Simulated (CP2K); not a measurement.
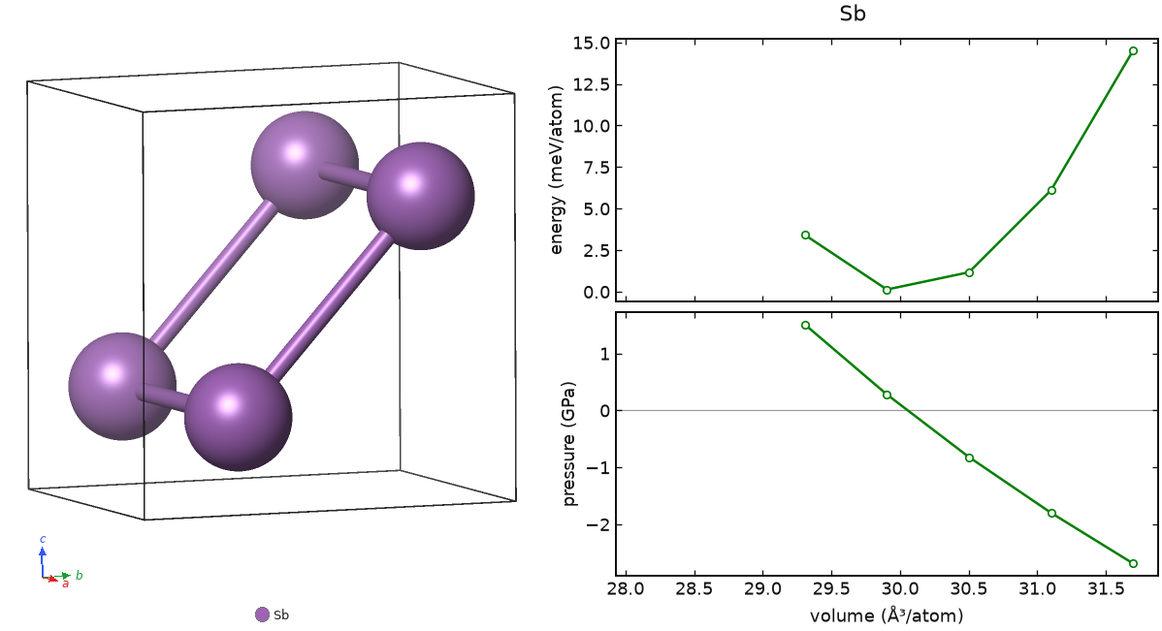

The picture above shows the energy and pressure against volume for Sb, space group P2_1/m (No. 11). The conventional cell is drawn beside the plot.

Cell as given: a = 3.122 Å, b = 4.348 Å, c = 4.406 Å, α = 90.00°, β = 90.51°, γ = 90.00°; 2 atoms.

Method: DFT in Gaussian orbitals with a plane-wave density, no spin polarisation; energies at scaled volumes of the given cell, shape and fractions fixed, counted from the fit's minimum, third-order Birch-Murnaghan fit (CP2K 2026.2). Level: PBEsol.

```json
{"setting": "k mesh", "value": "9×6×6"}
{"setting": "occupations", "value": "Fermi–Dirac"}
{"setting": "smearing width", "value": "0.05 eV"}
{"setting": "potentials", "value": "GTH PBE with UZH TZVP basis"}
{"setting": "density cutoff", "value": "6123 eV"}
{"setting": "program settings", "value": "ngrids 4, basis sets Sb TZVP-MOLOPT-PBE-GTH-q5, cutoff ry 450 Ry, rel cutoff ry 60 Ry"}
```

The points at volume 28.11 Å³/atom and 28.71 Å³/atom are left out of the plot. What values does the calculation give there?

```
volume (Å³/atom)  energy (meV/atom)  pressure (GPa)
           28.11              25.11            4.42
           28.71              11.55            2.88
```

Keep in mind: the atomic fractions, and in a volume scan the shape, are frozen while scaling, which makes layered, chain and framework solids too stiff.

Cost: the PBEsol equation of state behind this (2 atoms in its input) needed 65 s on one thread of Arm Neoverse V2. The host was shared, so the time is rough.
